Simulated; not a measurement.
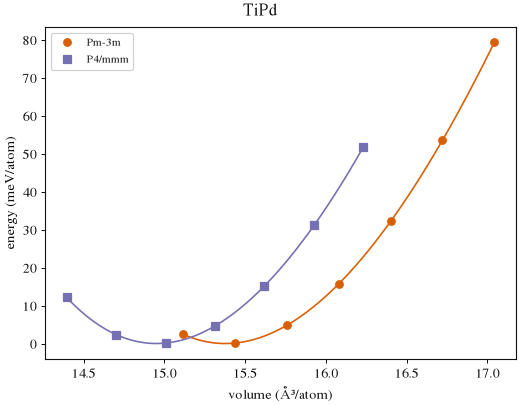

The picture above shows the energy against volume, with one curve for each structure, for TiPd. Each energy curve has its own zero, so the curves don't rank the structures.

Computed with an electronic-structure code: all-electron LAPW DFT, no spin polarisation; energies at scaled volumes of the given cell, shape and fractions fixed, counted from the fit's minimum, third-order Birch-Murnaghan fit. Level: PBEsol.

| setting | value |
| --- | --- |
| occupations | Fermi–Dirac |
| smearing width | 0.05 eV |
| potentials | all electron LAPW, scalar relativistic |

Settings that differ: Pm-3m: k mesh 8×8×8; P4/mmm: k mesh 9×9×7.

### Order the curves by fitted equilibrium volume, smallest first.

P4/mmm 14.950, Pm-3m 15.377 Å³/atom.

### Order the curves by fitted bulk modulus, smallest first.

Pm-3m 170.6, P4/mmm 175.9 GPa.

Timing: two timed runs behind this (PBEsol equation of state; inputs of 2 atoms) needed 2.4 min of wall time each, on one thread of Arm Neoverse N1 or Arm Neoverse V2. The hosts were shared, and the program was a development build.
